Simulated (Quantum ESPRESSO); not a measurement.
**Workfunction calculation of In (part 1 of 2)**

The run: workfunction calculation of In (slab, 4 atoms in the cell). Method and program: Kohn-Sham DFT of a periodic cell, PBE, PseudoDojo 0.4.1 SR PBE standard, no spin polarisation (Quantum ESPRESSO 7.5).

The structure derives from a Materials Project entry.

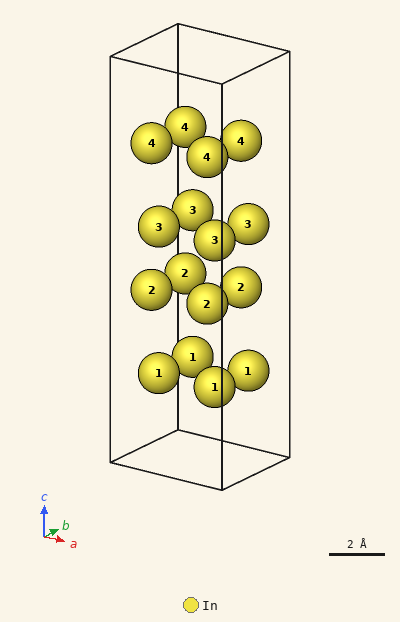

**Figure 1.** The input geometry (spheres-only view of the 2 × 2 repeat of the cell, with the vacuum cut short, seen slightly off an axis; atoms are numbered from 1 in the order of the input). An atom can appear more than once, as a periodic image.

## Input file
```
&CONTROL
  calculation = 'scf'
  prefix = 'pwscf'
  outdir = './tmp'
  pseudo_dir = './pseudo'
  tprnfor = .true.
  disk_io = 'low'
/
&SYSTEM
  ibrav = 0
  celldm(1) = 8
  nat = 4
  ntyp = 1
  ecutwfc = 70
  nbnd = 36
  occupations = 'smearing'
  smearing = 'gaussian'
  degauss = 0.00073499
/
&ELECTRONS
  conv_thr = 4d-09
  electron_maxstep = 150
  mixing_beta = 0.3
  mixing_mode = 'local-TF'
/
ATOMIC_SPECIES
In   114.8180 In.upf
CELL_PARAMETERS alat
  0.7878940913652  -0.0000000000000   0.0000000000000
 -0.3939470456720   0.6823362986078   0.0000000000000
  0.0000000000000   0.0000000000000   5.4952561024648
ATOMIC_POSITIONS crystal
In     0.6666666700    0.3333333400    0.3223904780
In     0.3333333300    0.6666666600    0.4407968260
In     0.6666666700    0.3333333400    0.5592031740
In     0.3333333300    0.6666666600    0.6776095220
K_POINTS automatic
9 9 1 0 0 0
```

## File pp_density.in
```
&INPUTPP
  prefix = 'pwscf'
  outdir = './tmp'
  filplot = 'density.dat'
  plot_num = 0
/
&PLOT
  nfile = 1
  filepp(1) = 'density.dat'
  iflag = 3
  output_format = 6
  fileout = 'density.cube'
/
```

## File pp_potential.in
```
&INPUTPP
  prefix = 'pwscf'
  outdir = './tmp'
  filplot = 'potential.dat'
  plot_num = 11
/
&PLOT
  nfile = 1
  filepp(1) = 'potential.dat'
  iflag = 3
  output_format = 6
  fileout = 'potential.cube'
/
```

## File pp_elf.in
```
&INPUTPP
  prefix = 'pwscf'
  outdir = './tmp'
  filplot = 'elf.dat'
  plot_num = 8
/
&PLOT
  nfile = 1
  filepp(1) = 'elf.dat'
  iflag = 3
  output_format = 6
  fileout = 'elf.cube'
/
```

Hardware: 2 threads of Intel Xeon (Granite Rapids), 64 GiB of memory available, shared host.

Run as:
```bash
OMP_NUM_THREADS=1 mpirun -n 2 pw.x -nk 2 -in pw.in > pw.out
OMP_NUM_THREADS=1 mpirun -n 1 pp.x -in pp_density.in > pp_density.out
OMP_NUM_THREADS=1 mpirun -n 1 pp.x -in pp_potential.in > pp_potential.out
OMP_NUM_THREADS=1 mpirun -n 1 pp.x -in pp_elf.in > pp_elf.out
```

## What the program printed
```
This program is part of the open-source Quantum ESPRESSO suite
     for quantum simulation of materials; please cite
         "P. Giannozzi et al., J. Phys.:Condens. Matter 21 395502 (2009);
         "P. Giannozzi et al., J. Phys.:Condens. Matter 29 465901 (2017);
         "P. Giannozzi et al., J. Chem. Phys. 152 154105 (2020);
          URL
     in publications or presentations arising from this work. More details at

     Message from routine setup:
     using ibrav=0 with symmetry is DISCOURAGED, use correct ibrav instead

     K-points division:     npool     =       2
     Subspace diagonalization in iterative solution of the eigenvalue problem:
     a serial algorithm will be used

     G-vector sticks info
     --------------------
     sticks:   dense  smooth     PW     G-vecs:    dense   smooth      PW
     Sum         769     769    223               119671   119671   18733

     Using Slab Decomposition

     bravais-lattice index     =            0
     lattice parameter (alat)  =       8.0000  a.u.
     unit-cell volume          =    1512.6004 (a.u.)^3
     number of atoms/cell      =            4
     number of atomic types    =            1
     number of electrons       =        52.00
     number of Kohn-Sham states=           36
     kinetic-energy cutoff     =      70.0000  Ry
     charge density cutoff     =     280.0000  Ry
     scf convergence threshold =      4.0E-09
     mixing beta               =       0.3000
     number of iterations used =            8  local-TF  mixing
     Exchange-correlation= PBE
                           (   1   4   3   4   0   0   0)

     celldm(1)=   8.000000  celldm(2)=   0.000000  celldm(3)=   0.000000
     celldm(4)=   0.000000  celldm(5)=   0.000000  celldm(6)=   0.000000

     crystal axes: (cart. coord. in units of alat)
               a(1) = (   0.787894  -0.000000   0.000000 )
               a(2) = (  -0.393947   0.682336   0.000000 )
               a(3) = (   0.000000   0.000000   5.495256 )

     reciprocal axes: (cart. coord. in units 2 pi/alat)
               b(1) = (  1.269206  0.732776 -0.000000 )
               b(2) = (  0.000000  1.465553 -0.000000 )
               b(3) = ( -0.000000 -0.000000  0.181975 )

     PseudoPot. # 1 for In read from file:
     In.upf
     Pseudo is Norm-conserving + core correction, Zval = 13.0
     Generated using ONCVPSP code by D. R. Hamann
     Using radial grid of 1964 points,  6 beta functions with:
                l(1) =   0
                l(2) =   0
                l(3) =   1
                l(4) =   1
                l(5) =   2
                l(6) =   2

     atomic species   valence    mass     pseudopotential
     In               13.00   114.81800     In( 1.00)

     12 Sym. Ops., with inversion, found

   Cartesian axes

     site n.     atom                  positions (alat units)
         1        In     tau(   1) = (   0.3939470   0.2274454   1.7716182  )
         2        In     tau(   2) = (   0.0000000   0.4548909   2.4222914  )
         3        In     tau(   3) = (   0.3939470   0.2274454   3.0729647  )
         4        In     tau(   4) = (   0.0000000   0.4548909   3.7236379  )

     number of k points=    12  Gaussian smearing, width (Ry)=  0.0007
                       cart. coord. in units 2pi/alat
        k(    1) = (   0.0000000   0.0000000   0.0000000), wk =   0.0246914
        k(    2) = (   0.0000000   0.1628392   0.0000000), wk =   0.1481481
        k(    3) = (   0.0000000   0.3256784   0.0000000), wk =   0.1481481
        k(    4) = (   0.0000000   0.4885177   0.0000000), wk =   0.1481481
        k(    5) = (   0.0000000   0.6513569   0.0000000), wk =   0.1481481
        k(    6) = (   0.1410229   0.2442588   0.0000000), wk =   0.1481481
        k(    7) = (   0.1410229   0.4070981   0.0000000), wk =   0.2962963
        k(    8) = (   0.1410229   0.5699373   0.0000000), wk =   0.2962963
        k(    9) = (   0.1410229   0.7327765   0.0000000), wk =   0.1481481
        k(   10) = (   0.2820458   0.4885177   0.0000000), wk =   0.1481481
        k(   11) = (   0.2820458   0.6513569   0.0000000), wk =   0.2962963
        k(   12) = (   0.4230687   0.7327765   0.0000000), wk =   0.0493827

     Dense  grid:   119671 G-vectors     FFT dimensions: (  36,  36, 240)

     Initial potential from superposition of free atoms

     starting charge      51.9844, renormalised to      52.0000

     negative rho (up, down):  1.120E-05 0.000E+00
     Starting wfcs are   36 randomized atomic wfcs

     Self-consistent Calculation

     iteration #  1     ecut=    70.00 Ry     beta= 0.30
     Davidson diagonalization with overlap
     ethr =  1.00E-02,  avg # of iterations =  6.0

     Threshold (ethr) on eigenvalues was too large:
     Diagonalizing with lowered threshold

     Davidson diagonalization with overlap
     ethr =  1.64E-04,  avg # of iterations =  5.2

     total energy              =    -531.60043095 Ry
     estimated scf accuracy    <       0.09213859 Ry

     iteration #  2     ecut=    70.00 Ry     beta= 0.30
     Davidson diagonalization with overlap
     ethr =  1.77E-04,  avg # of iterations =  1.1

     total energy              =    -531.58389345 Ry
     estimated scf accuracy    <       0.06380170 Ry

     iteration #  3     ecut=    70.00 Ry     beta= 0.30
     Davidson diagonalization with overlap
     ethr =  1.23E-04,  avg # of iterations =  4.4

     total energy              =    -531.59080840 Ry
     estimated scf accuracy    <       0.00320104 Ry

     iteration #  4     ecut=    70.00 Ry     beta= 0.30
     Davidson diagonalization with overlap
     ethr =  6.16E-06,  avg # of iterations =  7.2

     total energy              =    -531.59114536 Ry
     estimated scf accuracy    <       0.00407177 Ry

     iteration #  5     ecut=    70.00 Ry     beta= 0.30
     Davidson diagonalization with overlap
     ethr =  6.16E-06,  avg # of iterations =  4.7

     total energy              =    -531.59088546 Ry
     estimated scf accuracy    <       0.00320102 Ry

     iteration #  6     ecut=    70.00 Ry     beta= 0.30
     Davidson diagonalization with overlap
     ethr =  6.16E-06,  avg # of iterations =  2.8

     total energy              =    -531.59035892 Ry
     estimated scf accuracy    <       0.00159692 Ry

     iteration #  7     ecut=    70.00 Ry     beta= 0.30
     Davidson diagonalization with overlap
     ethr =  3.07E-06,  avg # of iterations =  7.1

     total energy              =    -531.59065216 Ry
     estimated scf accuracy    <       0.00267312 Ry

     iteration #  8     ecut=    70.00 Ry     beta= 0.30
     Davidson diagonalization with overlap
     ethr =  3.07E-06,  avg # of iterations =  1.8

     total energy              =    -531.59066965 Ry
     estimated scf accuracy    <       0.00086450 Ry

     iteration #  9     ecut=    70.00 Ry     beta= 0.30
     Davidson diagonalization with overlap
     ethr =  1.66E-06,  avg # of iterations =  2.6

     negative rho (up, down):  5.488E-04 0.000E+00

     total energy              =    -531.59078067 Ry
     estimated scf accuracy    <       0.00007351 Ry

     iteration # 10     ecut=    70.00 Ry     beta= 0.30
     Davidson diagonalization with overlap
     ethr =  1.41E-07,  avg # of iterations =  5.9

     negative rho (up, down):  8.347E-05 0.000E+00

     total energy              =    -531.59079026 Ry
     estimated scf accuracy    <       0.00033550 Ry

     iteration # 11     ecut=    70.00 Ry     beta= 0.30
     Davidson diagonalization with overlap
     ethr =  1.41E-07,  avg # of iterations =  5.7

     negative rho (up, down):  3.368E-05 0.000E+00

     total energy              =    -531.59080989 Ry
     estimated scf accuracy    <       0.00005092 Ry

     iteration # 12     ecut=    70.00 Ry     beta= 0.30
     Davidson diagonalization with overlap
     ethr =  9.79E-08,  avg # of iterations =  1.9

     negative rho (up, down):  1.427E-05 0.000E+00

     total energy              =    -531.59081034 Ry
     estimated scf accuracy    <       0.00001060 Ry

     iteration # 13     ecut=    70.00 Ry     beta= 0.30
     Davidson diagonalization with overlap
     ethr =  2.04E-08,  avg # of iterations =  5.4

     negative rho (up, down):  1.135E-05 0.000E+00

     total energy              =    -531.59081118 Ry
     estimated scf accuracy    <       0.00000540 Ry

     iteration # 14     ecut=    70.00 Ry     beta= 0.30
     Davidson diagonalization with overlap
     ethr =  1.04E-08,  avg # of iterations =  1.1

     negative rho (up, down):  5.574E-06 0.000E+00

     total energy              =    -531.59081128 Ry
     estimated scf accuracy    <       0.00000035 Ry

     iteration # 15     ecut=    70.00 Ry     beta= 0.30
     Davidson diagonalization with overlap
     ethr =  6.76E-10,  avg # of iterations =  2.4

     negative rho (up, down):  1.268E-06 0.000E+00

     total energy              =    -531.59081128 Ry
     estimated scf accuracy    <       0.00000001 Ry

     iteration # 16     ecut=    70.00 Ry     beta= 0.30
     Davidson diagonalization with overlap
     ethr =  2.79E-11,  avg # of iterations =  4.9

     End of self-consistent calculation

          k = 0.0000 0.0000 0.0000 ( 15051 PWs)   bands (ev):

   -11.7859 -11.7725 -11.7543 -11.7408 -11.7153 -11.7153 -11.7081 -11.7081
   -11.6863 -11.6863 -11.6813 -11.6813 -11.5874 -11.5874 -11.5388 -11.5388
   -11.4868 -11.4868 -11.4480 -11.4480  -6.2808  -5.5009  -4.1893  -2.5317
     0.4406   2.7233   5.1080   6.4613   6.6970   8.2791   8.5585  10.8637
    11.3442  11.5365  11.5365  12.1511

          k = 0.0000 0.1628 0.0000 ( 15047 PWs)   bands (ev):

   -11.7776 -11.7642 -11.7437 -11.7356 -11.7117 -11.7096 -11.6873 -11.6850
   -11.6786 -11.6759 -11.6544 -11.6519 -11.6026 -11.5937 -11.5522 -11.5426
   -11.5046 -11.4875 -11.4718 -11.4453  -6.0404  -5.2598  -3.9527  -2.3118
     0.7032   2.9544   5.3211   6.6805   6.9165   8.4924   8.7626   9.1222
     9.8414  10.4514  10.8926  11.0839

          k = 0.0000 0.3257 0.0000 ( 14975 PWs)   bands (ev):

   -11.8130 -11.7881 -11.7547 -11.7211 -11.7130 -11.6967 -11.6777 -11.6451
   -11.6377 -11.6224 -11.6183 -11.5899 -11.5724 -11.5610 -11.5549 -11.5358
   -11.5234 -11.5130 -11.4867 -11.4403  -5.3118  -4.5318  -3.2390  -1.6432
     1.4691   3.6190   5.7747   5.8957   6.5685   7.3213   7.5680   7.7491
     9.0181   9.0287   9.2129   9.3732

          k = 0.0000 0.4885 0.0000 ( 14928 PWs)   bands (ev):
```

The Quantum ESPRESSO run behind this took 75 s (wall time) on 2 MPI ranks of Intel Xeon 6975P-C (Granite Rapids). The machine was shared with other jobs.
